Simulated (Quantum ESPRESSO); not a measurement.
# Electronic-structure run, with input and output: Eu2O3 (part 3 of 3)

Eu2O3 (P-3m1, 5 atoms in the cell); Kohn-Sham DFT of a periodic cell, PBEsol, SSSP 1.3 efficiency PBE, spin-polarised (Quantum ESPRESSO 7.5); cutoff 748.31 eV, 8×8×5 k-mesh, fermi-dirac of 0.05 eV, collinear spins. The structure derives from a Materials Project entry.

Geometry of the input (Å; fractional positions):
```
3.7883  0.0000  0.0000
-1.8941  3.2808  0.0000
0.0000  0.0000  5.8208
Eu 0.3333  0.6667  0.2424
Eu 0.6667  0.3333  0.7576
O  0.3333  0.6667  0.6511
O  0.6667  0.3333  0.3489
O  0.0000  0.0000  0.0000
```

Log, continued:
```
   -25.8905 -25.8521  -6.8841  -6.0115  -4.9818  -4.9818  -4.9202  -4.9202
    -4.7810  -3.6372  -3.0800   8.0709   8.0728   8.0728   9.0715   9.0715
     9.6017  10.0252  10.4253  10.4253  15.6236  15.7465  15.7908  15.7908
    16.0120  16.0919  16.0919  16.1414  16.1561  16.1586  16.1586  16.1627
    16.2789  16.2789  17.5464  17.6135  17.6135  18.0305  19.1970

          k = 0.0000 0.1613 0.0000 (  3395 PWs)   bands (ev):

   -25.9193 -25.8056  -7.0969  -5.8389  -5.7169  -5.0849  -4.8746  -4.7603
    -4.1143  -4.0340  -2.8471   8.2445   8.5608   8.5808   8.7723   8.8521
     9.4503  10.1218  10.3937  10.6701  15.4832  15.7583  15.8069  15.9328
    15.9806  16.0579  16.0787  16.1471  16.1656  16.1687  16.2028  16.2134
    16.2435  16.2750  16.4771  17.1652  17.2605  17.7581  19.0664

          k = 0.0000 0.1613 0.1455 (  3380 PWs)   bands (ev):

   -25.9086 -25.8165  -7.0618  -6.0006  -5.6044  -5.0583  -4.9024  -4.8409
    -4.1017  -3.9092  -2.8630   8.1907   8.4108   8.5255   8.6317   9.0366
     9.5835  10.1656  10.2744  10.6076  15.5268  15.7330  15.8127  15.8935
    15.9705  16.0672  16.0777  16.1336  16.1487  16.1633  16.1873  16.2157
    16.2536  16.2587  16.9247  17.4027  17.4160  17.7040  19.2733

          k = 0.0000 0.1613 0.2909 (  3365 PWs)   bands (ev):

   -25.8807 -25.8449  -6.9711  -6.2140  -5.5119  -5.0028  -4.9731  -4.9589
    -4.0568  -3.6446  -2.9686   8.1177   8.2264   8.2973   8.7187   9.2571
     9.4666  10.1264  10.2724  10.6333  15.6262  15.7055  15.8085  15.8381
    15.9669  16.0785  16.0793  16.1396  16.1608  16.1663  16.1684  16.1788
    16.2552  16.2700  17.4604  17.6766  17.7675  18.1166  19.2677

          k = 0.0000 0.3226 0.0000 (  3369 PWs)   bands (ev):

   -25.8874 -25.7966  -7.1024  -6.6035  -6.1043  -5.1844  -4.9134  -4.8489
    -3.8163  -3.2142  -2.8414   8.0827   8.8145   8.8263   9.1107   9.1474
     9.5923   9.9807  10.3605  10.4614  15.4550  15.7180  15.8573  15.9139
    16.0043  16.0061  16.0978  16.1005  16.1659  16.1721  16.1769  16.2140
    16.2585  16.2824  16.7077  17.4361  17.6303  17.9928  19.0327

          k = 0.0000 0.3226 0.1455 (  3367 PWs)   bands (ev):

   -25.8789 -25.8052  -7.1565  -6.7384  -5.7537  -5.1521  -4.9481  -4.8646
    -4.1517  -3.1229  -2.7105   8.0845   8.6467   8.8280   9.0618   9.2269
     9.4253  10.1951  10.2667  10.3887  15.5522  15.6918  15.8397  15.8542
    16.0123  16.0175  16.0599  16.1101  16.1703  16.1718  16.1979  16.2238
    16.2342  16.2374  17.0444  17.6865  17.7970  17.8389  19.4401

          k = 0.0000 0.3226 0.2909 (  3371 PWs)   bands (ev):

   -25.8565 -25.8278  -7.2166  -6.7858  -5.4638  -5.0811  -5.0443  -5.0215
    -4.1645  -3.1201  -2.6544   8.1777   8.3797   8.6044   8.8879   9.0749
     9.6275  10.0517  10.3753  10.6754  15.6393  15.6888  15.7706  15.8372
    15.9970  16.0323  16.0683  16.1091  16.1670  16.1697  16.1813  16.2134
    16.2236  16.2432  17.4363  17.5450  18.1881  18.6232  19.4640

          k = 0.0000 0.4839 0.0000 (  3354 PWs)   bands (ev):

   -25.8510 -25.7918  -7.2990  -7.1226  -5.9119  -5.2753  -5.0639  -4.9575
    -4.0563  -2.6604  -2.5415   8.2152   8.8136   8.8712   9.1492   9.6595
     9.7679  10.1053  10.3398  10.4044  15.3258  15.6870  15.8836  15.9083
    15.9594  16.0380  16.0522  16.0920  16.1510  16.1570  16.1593  16.2358
    16.2427  16.2753  16.7057  17.6953  17.9879  18.3432  18.9136

          k = 0.0000 0.4839 0.1455 (  3351 PWs)   bands (ev):

   -25.8455 -25.7973  -7.3629  -7.2085  -5.5273  -5.2422  -5.0462  -4.9936
    -4.4107  -2.6530  -2.4102   7.9639   8.8636   9.1012   9.3112   9.4425
     9.4852  10.1452  10.3063  10.4298  15.4541  15.6942  15.8171  15.8899
    15.9711  16.0494  16.0553  16.0652  16.1556  16.1644  16.1796  16.2127
    16.2327  16.2334  16.9688  17.7702  18.1718  18.3480  19.4754

          k = 0.0000 0.4839 0.2909 (  3351 PWs)   bands (ev):

   -25.8308 -25.8119  -7.5043  -7.1801  -5.2071  -5.1630  -5.0767  -5.0523
    -4.5597  -2.7938  -2.2665   7.7130   8.6688   9.0578   9.1168   9.5310
     9.6045  10.1803  10.2093  10.6782  15.5506  15.6686  15.8182  15.8578
    15.9930  16.0286  16.0723  16.0730  16.1611  16.1622  16.1674  16.1744
    16.1985  16.2335  17.3541  17.6380  18.6320  18.9366  19.7098

          k = 0.0000-0.6452 0.0000 (  3338 PWs)   bands (ev):

   -25.8325 -25.7931  -7.3998  -7.3109  -5.4738  -5.4600  -5.3112  -4.9766
    -4.1936  -2.5149  -2.3548   8.3675   8.5994   8.8737   9.3177   9.7110
    10.0046  10.1648  10.2479  10.5024  15.2612  15.6676  15.8873  15.9402
    15.9486  15.9884  16.0698  16.0892  16.1318  16.1498  16.1534  16.2301
    16.2463  16.2687  16.6846  17.7666  18.1494  18.3368  18.8433

          k = 0.0000-0.6452 0.1455 (  3350 PWs)   bands (ev):

   -25.8287 -25.7969  -7.5299  -7.2577  -5.5318  -5.2808  -5.1643  -5.0098
    -4.3250  -2.6436  -2.2201   7.8922   8.8939   8.9627   9.2938   9.5686
     9.8735  10.2926  10.2959  10.4979  15.3441  15.6649  15.9004  15.9050
    15.9599  16.0212  16.0530  16.0887  16.0983  16.1559  16.1633  16.2050
    16.2257  16.2445  16.8912  17.7666  18.3506  18.5765  19.3131

          k = 0.0000-0.6452 0.2909 (  3350 PWs)   bands (ev):

   -25.8189 -25.8066  -7.6427  -7.2738  -5.2952  -5.2008  -5.0945  -5.0006
    -4.5276  -2.7885  -2.0858   7.4979   8.7827   9.1750   9.4158   9.6059
     9.6259  10.1125  10.3406  10.6766  15.4832  15.6220  15.8613  15.9318
    15.9861  16.0326  16.0466  16.0781  16.0928  16.1533  16.1550  16.1678
    16.1850  16.2365  17.2875  17.7199  18.8703  18.9048  19.7729

          k = 0.1397 0.2419 0.0000 (  3363 PWs)   bands (ev):

   -25.8970 -25.7990  -7.0772  -6.3313  -6.1630  -5.1613  -4.9276  -4.8145
    -3.6456  -3.5431  -2.8882   8.1147   8.7005   8.8550   8.8935   9.0919
     9.8150   9.8706  10.1936  10.5990  15.4897  15.7347  15.8292  15.9390
    15.9882  16.0144  16.0893  16.1253  16.1306  16.1818  16.1927  16.2330
    16.2432  16.2834  16.7163  17.3010  17.4237  17.9819  19.0557

          k = 0.1397 0.2419 0.1455 (  3374 PWs)   bands (ev):

   -25.8878 -25.8084  -7.0987  -6.4785  -5.9404  -5.1508  -4.9550  -4.8468
    -3.7913  -3.3928  -2.8698   8.1516   8.5709   8.6574   8.9050   9.2037
     9.3832  10.1421  10.3551  10.5774  15.5291  15.7109  15.8261  15.8972
    15.9867  16.0246  16.0818  16.1130  16.1461  16.1799  16.2038  16.2143
    16.2351  16.2631  17.0251  17.4318  17.6808  18.0353  19.2393

          k = 0.1397 0.2419 0.2909 (  3372 PWs)   bands (ev):

   -25.8636 -25.8328  -7.1188  -6.6217  -5.6192  -5.1043  -5.0307  -4.9862
    -3.8844  -3.2733  -2.8404   8.2210   8.4376   8.5646   8.6916   8.9093
     9.5385  10.2284  10.3916  10.6681  15.6224  15.6970  15.8007  15.8429
    15.9740  16.0579  16.0787  16.1082  16.1247  16.1674  16.2034  16.2200
    16.2297  16.2607  17.4350  17.5547  18.1284  18.4617  19.2649

          k = 0.1397 0.4032 0.0000 (  3350 PWs)   bands (ev):

   -25.8625 -25.7924  -7.2141  -6.8923  -6.1714  -5.3175  -5.0057  -4.9397
    -3.7107  -2.9400  -2.6162   8.2188   8.7879   8.9557   9.1654   9.4228
     9.7719   9.9471  10.2423  10.4821  15.4080  15.7040  15.8428  15.9083
    15.9629  16.0408  16.0606  16.0800  16.1109  16.1788  16.1934  16.2267
    16.2615  16.2893  16.7131  17.5015  17.7059  18.5378  19.0973

          k = 0.1397 0.4032 0.1455 (  3363 PWs)   bands (ev):

   -25.8559 -25.7990  -7.2529  -7.0370  -5.8435  -5.3164  -5.0513  -4.9157
    -3.9759  -2.7678  -2.6156   8.1425   8.7396   8.8818   9.1872   9.3897
     9.4961  10.1171  10.3669  10.4413  15.5127  15.6922  15.7844  15.9009
    15.9808  16.0326  16.0476  16.0902  16.1109  16.1869  16.2002  16.2170
    16.2447  16.2528  16.9386  17.6335  18.0241  18.4355  19.3747

          k = 0.1397 0.4032 0.2909 (  3371 PWs)   bands (ev):

   -25.8386 -25.8164  -7.3510  -7.0829  -5.5404  -5.2215  -5.1528  -4.9747
    -4.0798  -2.7722  -2.5517   8.0595   8.5348   8.7700   8.8660   9.2689
     9.7912  10.1713  10.3665  10.6535  15.6174  15.7035  15.7209  15.8863
    15.9875  16.0286  16.0631  16.0945  16.1052  16.1547  16.1823  16.2207
    16.2335  16.2488  17.3232  17.6473  18.4934  18.7559  19.3126

          k = 0.1397 0.5645 0.0000 (  3338 PWs)   bands (ev):

   -25.8328 -25.7929  -7.3482  -7.2454  -5.9207  -5.4282  -5.1326  -5.0587
    -3.9192  -2.5228  -2.4103   8.4343   8.7063   8.9818   9.2276   9.7403
     9.7648  10.1015  10.3199  10.4451  15.3193  15.6825  15.8337  15.9194
    15.9274  16.0143  16.0644  16.0860  16.0966  16.1539  16.1969  16.2321
    16.2465  16.2852  16.6518  17.6789  17.7811  18.6031  19.2292

          k = 0.1397 0.5645 0.1455 (  3356 PWs)   bands (ev):

   -25.8290 -25.7966  -7.4245  -7.2838  -5.7584  -5.3631  -5.1124  -5.0568
    -4.0723  -2.5278  -2.3547   8.0347   8.9078   9.0140   9.3704   9.4696
     9.6872  10.1590  10.3482  10.5028  15.4158  15.6898  15.7936  15.9311
    15.9524  15.9938  16.0647  16.0830  16.0979  16.1568  16.1806  16.2160
    16.2348  16.2518  16.8293  17.7424  18.1613  18.6588  19.4204

          k = 0.1397 0.5645 0.2909 (  3365 PWs)   bands (ev):

   -25.8191 -25.8064  -7.5516  -7.2830  -5.6725  -5.2225  -5.1272  -4.9746
    -4.1664  -2.6660  -2.2394   7.6842   8.7028   9.1497   9.1993   9.5418
     9.7734  10.0875  10.4206  10.6337  15.5363  15.6420  15.8093  15.9272
    15.9799  15.9993  16.0606  16.0818  16.0932  16.1241  16.1439  16.1905
    16.2321  16.2471  17.1993  17.7477  18.6753  18.9365  19.0945

          k = 0.2794 0.4839 0.0000 (  3350 PWs)   bands (ev):

   -25.8330 -25.7927  -7.3140  -7.1260  -6.2247  -5.4162  -5.1529  -5.0701
    -3.6303  -2.6656  -2.3766   8.5828   8.7351   9.0514   9.3441   9.4224
     9.7943  10.0017  10.2199  10.5049  15.3872  15.6887  15.7926  15.9011
    15.9023  16.0117  16.0327  16.0967  16.1091  16.1812  16.1869  16.2319
    16.2606  16.2958  16.5742  17.5784  17.7621  18.7069  19.1419

          k = 0.2794 0.4839 0.1455 (  3359 PWs)   bands (ev):

   -25.8291 -25.7965  -7.3598  -7.1984  -6.1200  -5.3381  -5.2088  -5.0082
    -3.6690  -2.6431  -2.4012   8.3365   8.6698   8.9884   9.0810   9.6535
     9.8077  10.0865  10.3123  10.5377  15.4588  15.6710  15.7752  15.9187
    15.9350  16.0148  16.0244  16.0828  16.1114  16.1601  16.1939  16.2094
    16.2535  16.2573  16.7485  17.8224  18.0147  18.7625  18.9877

          k = 0.2794 0.4839 0.2909 (  3363 PWs)   bands (ev):

   -25.8191 -25.8065  -7.4299  -7.2904  -5.9742  -5.3144  -5.1347  -4.9657
    -3.7436  -2.5715  -2.4738   8.0369   8.4136   8.9446   9.0631   9.5891
     9.9293  10.2602  10.3085  10.6394  15.5878  15.6649  15.7318  15.9544
    15.9663  15.9972  16.0351  16.0692  16.0956  16.1085  16.1625  16.2072
    16.2556  16.2596  17.1300  17.7685  18.5656  18.8010  18.9084

          k = 0.2794 0.6452 0.0000 (  3362 PWs)   bands (ev):

   -25.8150 -25.7985  -7.2921  -7.2746  -6.2696  -5.3515  -5.2104  -5.1980
    -3.6469  -2.4359  -2.3649   8.7722   8.8782   9.1158   9.2312   9.3896
     9.7082  10.1045  10.1630  10.5907  15.3647  15.6939  15.7510  15.8572
    15.9186  15.9766  16.0478  16.0990  16.1072  16.1734  16.1923  16.2419
    16.2444  16.2900  16.4456  17.6855  17.8223  18.5641  19.0392

          k = 0.2794 0.6452 0.1455 (  3359 PWs)   bands (ev):

   -25.8134 -25.8001  -7.3751  -7.2881  -6.2342  -5.2868  -5.2335  -5.1097
    -3.6357  -2.4727  -2.3793   8.3374   8.7348   9.0703   9.3390   9.5120
     9.8314  10.0472  10.3057  10.5915  15.4314  15.6873  15.7464  15.8804
    15.9447  15.9983  16.0351  16.0848  16.1005  16.1588  16.1779  16.1929
    16.2485  16.2668  16.6344  17.9550  18.0925  18.6511  18.7512

          k = 0.2794 0.6452 0.2909 (  3368 PWs)   bands (ev):

   -25.8092 -25.8041  -7.4628  -7.3446  -6.1656  -5.3865  -5.0537  -4.9906
    -3.6237  -2.5384  -2.4020   7.9631   8.4179   9.0899   9.4458   9.4998
     9.8698  10.1409  10.4568  10.5992  15.5425  15.6655  15.7497  15.9382
    15.9779  16.0105  16.0223  16.0626  16.0682  16.0932  16.1566  16.1835
    16.2563  16.2792  17.0299  17.8159  18.5513  18.6617  18.8490

          k = 0.0000 0.1613-0.1455 (  3380 PWs)   bands (ev):

   -25.9086 -25.8166  -7.0500  -5.9641  -5.6982  -5.0723  -4.8874  -4.8486
    -4.0359  -3.8641  -2.9223   8.1818   8.3286   8.5483   8.7407   9.0004
     9.5707   9.9406  10.4669  10.6758  15.5201  15.7468  15.7981  15.8927
    15.9822  16.0563  16.0880  16.1388  16.1638  16.1679  16.1798  16.1994
    16.2383  16.2791  16.9120  17.2637  17.4670  17.9064  19.2225

          k = 0.0000 0.1613-0.2909 (  3365 PWs)   bands (ev):

   -25.8806 -25.8450  -6.9610  -6.2171  -5.5414  -5.0253  -4.9804  -4.9358
    -4.0275  -3.5887  -3.0251   8.1009   8.1883   8.3300   8.8057   9.2089
     9.3574  10.1361  10.4048  10.5979  15.6094  15.7305  15.7996  15.8374
    15.9728  16.0747  16.1009  16.1220  16.1595  16.1631  16.1655  16.1868
    16.2513  16.2763  17.4430  17.6132  17.8365  18.2873  19.1309

          k = 0.0000 0.3226-0.1455 (  3367 PWs)   bands (ev):

   -25.8787 -25.8054  -7.1499  -6.5428  -6.1452  -5.1666  -4.9322  -4.8669
    -3.5713  -3.3726  -2.8542   8.1451   8.5601   8.7541   8.9005   9.1931
     9.3857  10.2642  10.3964  10.6544  15.4523  15.7213  15.8400  15.9182
    15.9830  16.0115  16.0866  16.1252  16.1586  16.1731  16.1780  16.1979
    16.2441  16.2739  16.9026  17.5255  17.8426  18.4372  19.1294

          k = 0.0000 0.3226-0.2909 (  3371 PWs)   bands (ev):

   -25.8563 -25.8280  -7.2063  -6.7318  -5.7056  -5.1051  -5.0007  -4.9966
    -3.8501  -3.2263  -2.7318   8.2254   8.4262   8.4966   8.8328   8.9300
     9.6153  10.2288  10.4719  10.7007  15.5621  15.7296  15.8224  15.8270
    15.9885  16.0415  16.0716  16.1056  16.1599  16.1715  16.1719  16.1967
    16.2371  16.2590  17.2911  17.5865  18.2888  19.1624  19.1949

          k = 0.0000 0.4839-0.1455 (  3351 PWs)   bands (ev):

   -25.8453 -25.7975  -7.4268  -7.0150  -5.9711  -5.2505  -4.9844  -4.9640
    -3.9445  -2.8969  -2.4058   8.0773   8.6187   8.7806   9.0549   9.5932
     9.8755  10.2488  10.4192  10.5286  15.3449  15.6838  15.8798  15.9293
    15.9748  16.0225  16.0425  16.1052  16.1246  16.1540  16.1639  16.2170
    16.2312  16.2555  16.8610  17.7116  18.1999  18.7901  19.1360

          k = 0.0000 0.4839-0.2909 (  3351 PWs)   bands (ev):

   -25.8304 -25.8123  -7.5158  -7.1141  -5.5733  -5.1767  -5.0625  -4.9961
    -4.1540  -2.9359  -2.2782   7.7403   8.6271   8.8630   9.0094   9.4532
     9.9452  10.0974  10.4234  10.6873  15.4950  15.6622  15.8508  15.8870
    16.0067  16.0180  16.0459  16.0933  16.1296  16.1565  16.1705  16.1727
    16.2083  16.2424  17.2316  17.6679  18.7163  19.1355  19.4918

          k =-0.1397 0.4032-0.1455 (  3363 PWs)   bands (ev):

   -25.8558 -25.7991  -7.2914  -6.8897  -6.0998  -5.2814  -5.0447  -4.9120
    -3.6489  -3.0318  -2.5787   8.2448   8.6306   8.8219   8.8445   9.4400
     9.6977  10.2538  10.4116  10.5044  15.4372  15.6875  15.8432  15.9145
    15.9680  16.0331  16.0527  16.0718  16.1357  16.1590  16.1964  16.2179
    16.2531  16.2613  16.8845  17.6738  17.9251  18.7444  19.1731

          k =-0.1397 0.4032-0.2909 (  3371 PWs)   bands (ev):

   -25.8384 -25.8166  -7.3609  -7.0337  -5.7099  -5.1923  -5.1371  -4.9728
    -3.8804  -2.9085  -2.5331   8.1113   8.5422   8.6362   8.7782   9.2658
     9.9455  10.1139  10.4776  10.6616  15.5718  15.6736  15.7948  15.8872
    15.9837  16.0419  16.0563  16.0755  16.1147  16.1529  16.1744  16.2207
    16.2385  16.2546  17.2710  17.6455  18.5144  18.8864  19.2442

          k =-0.1397 0.5645-0.1455 (  3356 PWs)   bands (ev):

   -25.8289 -25.7968  -7.4723  -7.1830  -5.9420  -5.3230  -5.1092  -5.0361
    -3.9060  -2.6797  -2.3045   8.0680   8.8371   8.9223   9.0892   9.6582
     9.9483  10.1426  10.4048  10.4793  15.3710  15.6654  15.8577  15.9310
    15.9360  16.0188  16.0596  16.0736  16.0899  16.1358  16.1958  16.2219
    16.2300  16.2555  16.8294  17.8002  18.0415  18.7305  19.3440

          k =-0.1397 0.5645-0.2909 (  3365 PWs)   bands (ev):

   -25.8188 -25.8067  -7.5628  -7.2485  -5.7574  -5.2168  -5.1367  -4.9784
    -4.0288  -2.7489  -2.2263   7.6891   8.7073   8.9961   9.1786   9.5704
     9.8564  10.1855  10.4101  10.6325  15.5166  15.6247  15.8396  15.9336
    15.9835  16.0060  16.0557  16.0605  16.0996  16.1093  16.1517  16.1998
    16.2301  16.2480  17.2009  17.7363  18.6245  18.9814  19.1189

     the Fermi energy is    12.0132 ev

!    total energy              =   -1394.35459041 Ry
     total all-electron energy =     -1720.895268 Ry
     estimated scf accuracy    <          1.7E-10 Ry
     smearing contrib. (-TS)   =      -0.00530558 Ry
     internal energy E=F+TS    =   -1394.34928483 Ry

     The total energy is F=E-TS. E is the sum of the following terms:
     one-electron contribution =    -136.50082122 Ry
     hartree contribution      =     112.69730942 Ry
     xc contribution           =     -63.98019497 Ry
     ewald contribution        =    -379.18288547 Ry
     one-center paw contrib.   =    -927.38269259 Ry

     total magnetization       =    12.00 Bohr mag/cell
     absolute magnetization    =    12.98 Bohr mag/cell

     convergence has been achieved in  18 iterations

     Forces acting on atoms (cartesian axes, Ry/au):

     atom    1 type  1   force =     0.00000000    0.00000000    0.00641506
     atom    2 type  1   force =    -0.00000000   -0.00000000   -0.00641506
     atom    3 type  2   force =    -0.00000000    0.00000000   -0.00190634
     atom    4 type  2   force =     0.00000000   -0.00000000    0.00190634
     atom    5 type  2   force =     0.00000000   -0.00000000    0.00000000

     Total force =     0.009464     Total SCF correction =     0.000006

     Computing stress (Cartesian axis) and pressure

          total   stress  (Ry/bohr**3)                   (kbar)     P=      -31.81
  -0.00024504   0.00000000  -0.00000000          -36.05        0.00       -0.00
   0.00000000  -0.00024504  -0.00000000            0.00      -36.05       -0.00
   0.00000000   0.00000000  -0.00015864            0.00        0.00      -23.34

=------------------------------------------------------------------------------=
   JOB DONE.
=------------------------------------------------------------------------------=
```

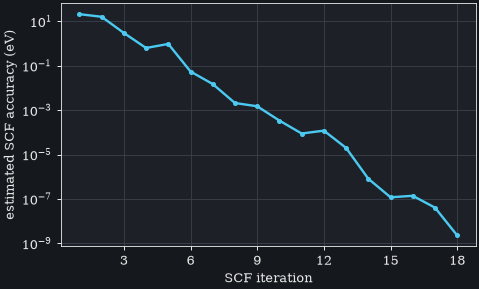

*Convergence of the self-consistent field: estimated SCF accuracy against the iteration.*

The field takes 18 iterations in all.

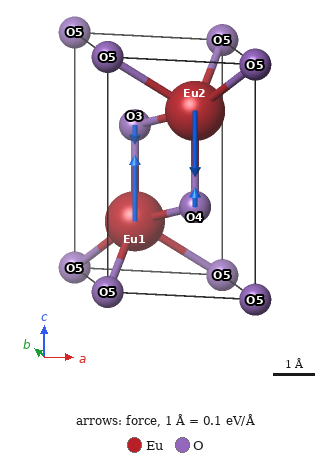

*Forces on the atoms as blue arrows (ball-and-stick view of the cell of the calculation, seen slightly off an axis; atoms are numbered from 1 in the order of the input).*

The largest act on Eu1, Eu2 (0.16 eV/Å). The geometry is not a stationary point of this energy.

Summary:

| quantity | value |
| --- | --- |
| outcome | converged |
| space group (tolerance 0.01 Å) | P-3m1 (164) |
| electrons treated | 52 |
| free energy | −18971.1607 eV |
| Fermi energy | 12.013 eV |
| gap on the k-point mesh | none (metallic) |
| net moment of the cell | 12.00 μB |
| integrated absolute moment | 12.98 μB |
| pressure | −3.18 GPa |
| largest force (length of the vector) | 0.165 eV/Å |
| hardware | 2 threads of AMD EPYC (Zen 4), 16 GiB of memory available, shared host |
| wall time | 4.9 min (CPU time 9.7 min) |
| peak memory | 1.1 GiB |

Further notes kept with the run: potentials made for another functional; eigenvalues not converged. Points of doubt noted for this run: potentials made for another functional.
